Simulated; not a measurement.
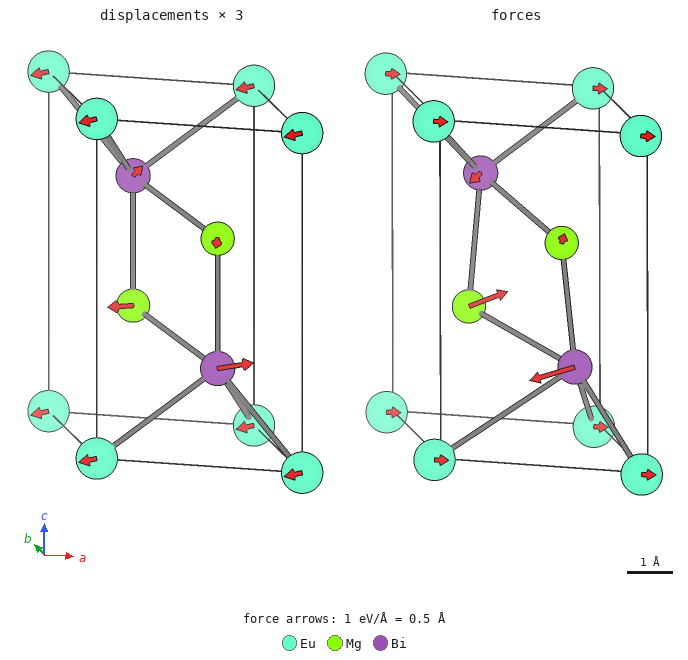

Left: solid EuMg2Bi2 (built on the EuMg2Bi2-type type), with red arrows for the displacements applied to it (without the part that the change of the cell carries along). Right: the displaced structure with the computed forces. Besides, the cell is strained by +1.3 % roughly along [1 1 0], +0.5 % roughly along [1 −2 0], −0.4 % along [1 0 3] (volume +1.4 %). Style: ball-and-stick. Shown: the cell of the calculation, slightly off an axis.

Theory: DFT PBE, scalar-relativistic, plane waves, PAW. (plane-wave cutoff 420 eV; k-point mesh 8 × 8 × 4; occupations gaussian; smearing width 0.05 eV; collinear spin)

Q: Where do the forces point?

A: Atoms are displaced by up to 0.30 Å (root mean square over those that move 0.19 Å) relative to the cell: Eu 0.15 Å roughly along [−3 0 −1]. No relaxation follows. The energy rises by 114 meV per atom. The pressure goes from 0.0 to 1.0 GPa. The principal stresses (compression positive) are 3.6 GPa along [3 2 1], 0.2 GPa along [3 1 −3], −0.7 GPa roughly along b. The largest force is 2.2 eV/Å, on a Bi atom. The forces mostly point back along the displacements (cosine −0.90). The absolute magnetisation stays at 7.19 μB per cell. Some distances before and after: Bi–Mg 2.959 → 2.575 to 3.392 Å, Bi–Eu 3.396 → 3.171 to 3.789 Å, Bi–Mg 2.999 → 2.880 to 3.107 Å. The space group (tolerance 0.01 Å) goes from P-3m1 (No. 164) to P1 (No. 1).

Limits of the set-up: 4f states are treated without a Hubbard U.

Wall times with 5 atoms in the input: PBE cell relaxation, 50 s; PBE single point, 87 s. They ran on 4 threads of Arm Neoverse V1. Launch command: `dft run input.yaml --threads 4 --pin off --max-ram 7168MiB --backend cpu --events-out ev --progress --plain --runs-dir out`. The times give a sense of scale, and aren't a controlled comparison. The hosts were shared with other jobs. The program was a development build.
